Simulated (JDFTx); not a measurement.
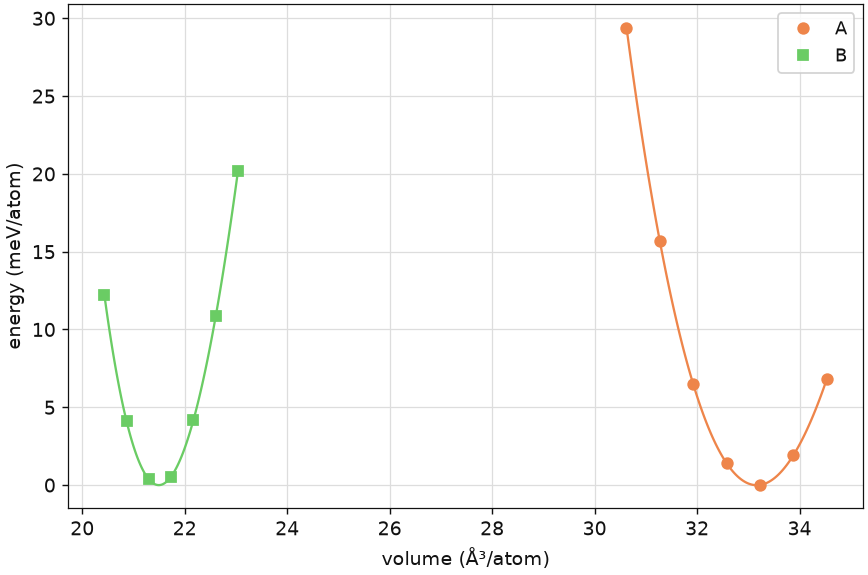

The figure compares two calculations of the energy against volume, each curve from its own zero. The first is for BaS, space group Fm-3m (No. 225).

The cell holds 2 atoms.

Computed with JDFTx 1.7.0 (patched build): plane-wave DFT, no spin polarisation; energies at scaled volumes of the given cell, shape and fractions fixed, counted from the fit's minimum, third-order Birch-Murnaghan fit. Level: PBE.

```csv
setting,value
k mesh,7×7×7
occupations,Fermi–Dirac
smearing width,0.05 eV
potentials,PseudoDojo SR PBE 0.5 standard
wave cutoff,707.5 eV
density cutoff,5660 eV
```

In the second, Ba is replaced by Hg on all its sites, which gives HgS in the same structure. The second calculation uses wave cutoff 897.976 eV.

Q: Which of A and B is the second calculation, and what did the change do?

A: B. The equilibrium volume falls from 33.17 to 21.49 Å³/atom (−35 %) and the bulk modulus rises from 41.8 to 67.2 GPa (+61 %).

For HgS, limits of the calculation: spin-orbit coupling left out, heavy elements.

V0 and the bulk modulus come from third-order Birch–Murnaghan fits.
